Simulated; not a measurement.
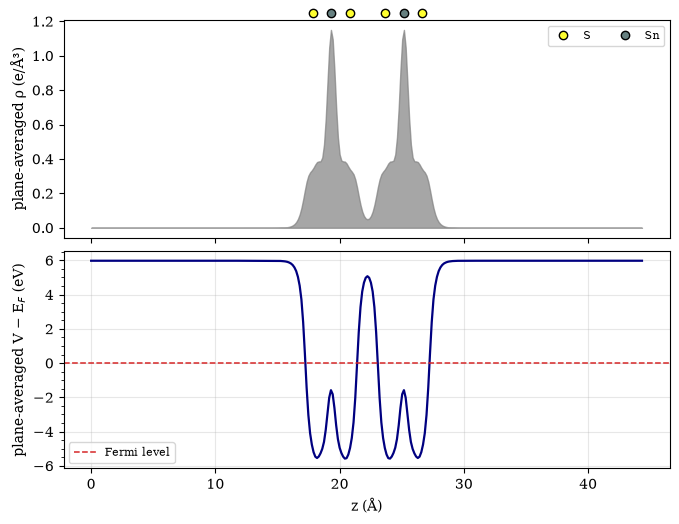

Figure 1: SnS2 (slab). Plane average of the electrostatic potential (local pseudopotential plus Hartree) felt by an electron and of the valence charge density (pseudo) across the slab. Circles mark the heights of the atoms.

Level of theory: DFT PBE+D3(BJ), scalar-relativistic, plane waves, PAW.

In a PAW calculation such maps are meaningful between the atoms, not at the nuclei.

> How far above the Fermi level of the calculation is the vacuum level?

6.0 eV. The slab has a gap, so the Fermi level lies inside it and this isn't a work function in the metallic sense.

> How thick is the slab, and how wide the vacuum?

The outermost nuclei are 8.8 Å apart, in 6 atomic planes; the empty part of the cell is 35.7 Å wide.

Time and hardware: the PBE+D3(BJ) relaxation behind this (6 atoms in its input) needed 1.9 min of wall time on 2 threads of Arm Neoverse V1, with a peak memory of 0.79 GiB. The host was shared, and the program was a development build.
